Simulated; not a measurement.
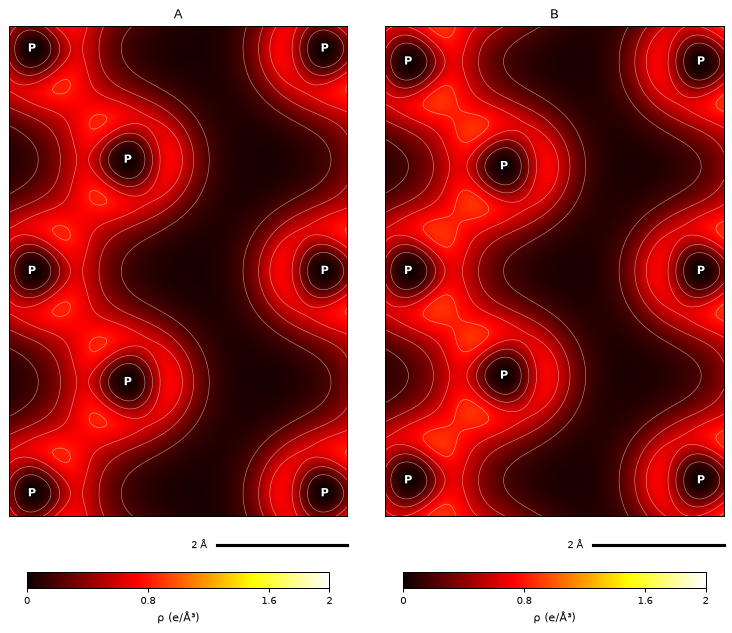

P. The valence electron density of two cells that differ in size and shape, on the (11̄0) plane of each (indices in the axes of the calculation cell), at one length scale and on one colour scale: A has 22.2 Å³ an atom and B 19.7.

Space group Cmce.

Level of theory: DFT PBE, scalar-relativistic, plane waves, PAW.

Core electrons are frozen (PAW), and the valence fields are smoothed inside the atomic spheres.

### What does the compression do to the bonding and the properties?

From the larger cell to the smaller, the shortest P–P contact goes from 2.25 to 2.18 Å, and the density at its midpoint from 0.72 to 0.81 e/Å³; the pressure goes from −2.8 to 6 GPa.

Timing: of two timed runs behind this (PBE single point; inputs of 4 atoms), the shorter needed 20 s of wall time and the longer 21 s, on 2 threads of AMD EPYC (Zen 3). The hosts were shared with other jobs. The program was a development build.
